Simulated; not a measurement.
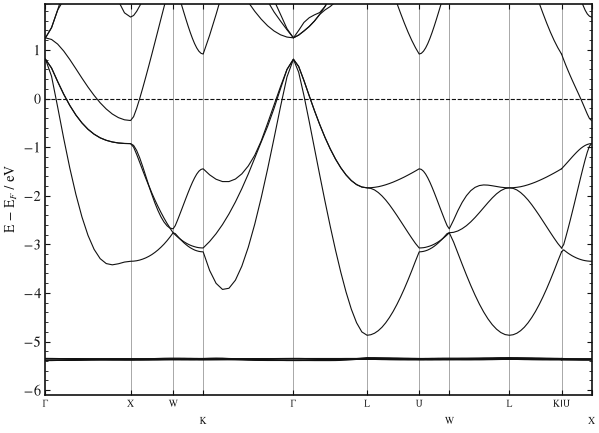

Band structure. Energies are counted from the Fermi level.

**Which system does the plot belong to?**
A. fluorite-type CaF2, space group Fm-3m, 3 atoms in the primitive cell (cubic a = 5.462 Å); LDA
B. rocksalt LuSb, space group Fm-3m, 2 atoms in the primitive cell (cubic a = 6.079 Å); revPBE
C. hcp Pb, space group P6_3/mmc, 2 atoms in the cell (a = 3.480 Å, c = 5.590 Å (hexagonal axes)); PBE

B. A metal: 4 bands cross the Fermi level along this path. Bands cross the Fermi level on Γ–X, X–W, K–Γ, Γ–L and U–X, and not on W–K, L–U, U–W, W–L and L–K. A face-centred cubic lattice: the path Γ–X–W–K–Γ–L–U–W–L–K|U–X runs through the special points of its Brillouin zone.

Computed with an electronic-structure code: revPBE, built-in PAW, no spin polarisation, no spin-orbit coupling, 8×8×8 k mesh, 420 eV cutoff, Fermi-Dirac smearing of 0.05 eV.

Spin-orbit coupling is left out, which matters for Lu and Sb. The PAW data sets were made with another functional. Semilocal functionals put the filled 4f levels of Lu too high. The cell is a database's computed one.

Wall times: PBE band structure (2 atoms), 2.3 s on 2 threads of Arm Neoverse V2; revPBE band structure (2 atoms), 2.3 s on 2 threads of Intel Xeon Platinum 8488C (Sapphire Rapids); LDA band structure (3 atoms), 3.7 s on one thread of Intel Xeon at 2.3 GHz. Each time covers all that its run computed. The hosts were shared with other jobs. The program was a development build.
